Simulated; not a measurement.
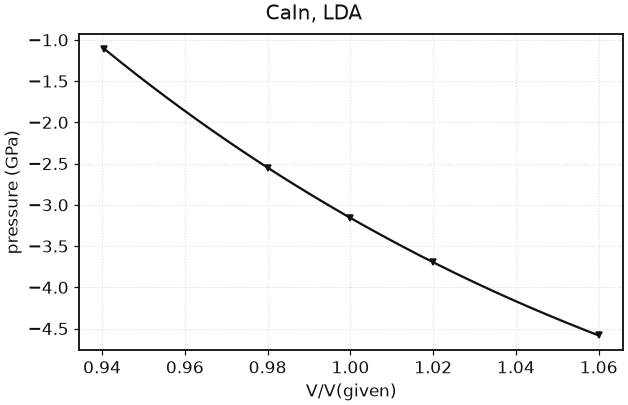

The picture above shows the pressure against V/V(given) for CaIn, space group Pm-3m (No. 221).

The given structure:
```cif
data_structure
_symmetry_space_group_name_H-M 'P 1'
_symmetry_Int_Tables_number 1
_cell_length_a 3.8434
_cell_length_b 3.8434
_cell_length_c 3.8434
_cell_angle_alpha 90.000
_cell_angle_beta 90.000
_cell_angle_gamma 90.000
_cell_volume 56.77
loop_
_atom_site_label
_atom_site_type_symbol
_atom_site_fract_x
_atom_site_fract_y
_atom_site_fract_z
_atom_site_occupancy
Ca1 Ca 0.00000 0.00000 0.00000 1
In1 In 0.50000 0.50000 0.50000 1
```

Method: periodic Kohn-Sham DFT of a crystal at fixed atoms, scaled to the stated factor times the given cell; pressure positive in compression. Level: LDA.

```csv
setting,value
method,frozen-core PAW
relativity,scalar
k mesh,9×9×9
occupations,Fermi–Dirac
smearing width,0.05 eV
wave cutoff,420 eV
PAW set,soft_2
```

V(given) is 28.39 Å³/atom.

**Read off the course of the pressure.**

It falls from −1.109 GPa at V/V(given) 0.941 to −4.584 GPa at 1.060.

Limits of the calculation: PAW files made with PBE; the volumes run don't bracket the minimum of the energy, so any equilibrium value is extrapolated.

Timing: 5 timed runs behind this (inputs of 2 atoms) needed 3.3 to 11 s of wall time each (median 3.3 s), on one thread (processor not recorded). The program was a development build.
